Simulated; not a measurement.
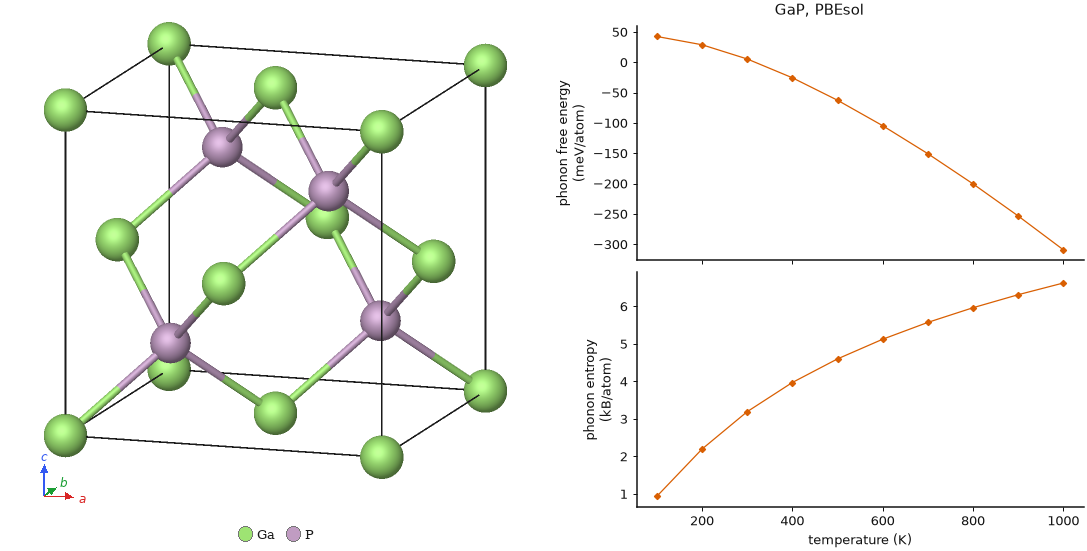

The plot gives the computed phonon free energy and phonon entropy against temperature for GaP, space group F-43m (No. 216). The conventional cell is drawn beside the plot.

Cell as given: a = 3.846 Å, b = 3.846 Å, c = 3.846 Å, α = 60.00°, β = 60.00°, γ = 60.00°; 2 atoms.

Method: plane-wave density functional theory, PAW datasets, Gaussian smearing 0.05 eV: harmonic lattice thermodynamics at fixed volume from displacements in the supercell given; kB is Boltzmann's constant. Level: PBEsol, no spin polarisation.

- PAW set: soft_2
- wave cutoff: 420 eV
- symmetry use: detected
- k mesh of unit cell: 9×9×9
- supercell: (3, 3, 3)

### What does the phonon free energy do across the range?

It falls from 43 meV/atom at temperature 100 K to −309 meV/atom at 1000 K.

### Read off the course of the phonon entropy.

It rises from 0.938 kB/atom at temperature 100 K to 6.624 kB/atom at 1000 K.

The PBEsol phonon run behind this took 3.7 min of wall time on 4 threads of Intel Xeon at 2.7 GHz, with a peak memory of 6 GiB. Command: `dft run input.yaml --threads 4 --pin off --max-ram 7168MiB --backend cpu --events-out ev --progress --plain --runs-dir out`. The host was shared, and the program was a development build.
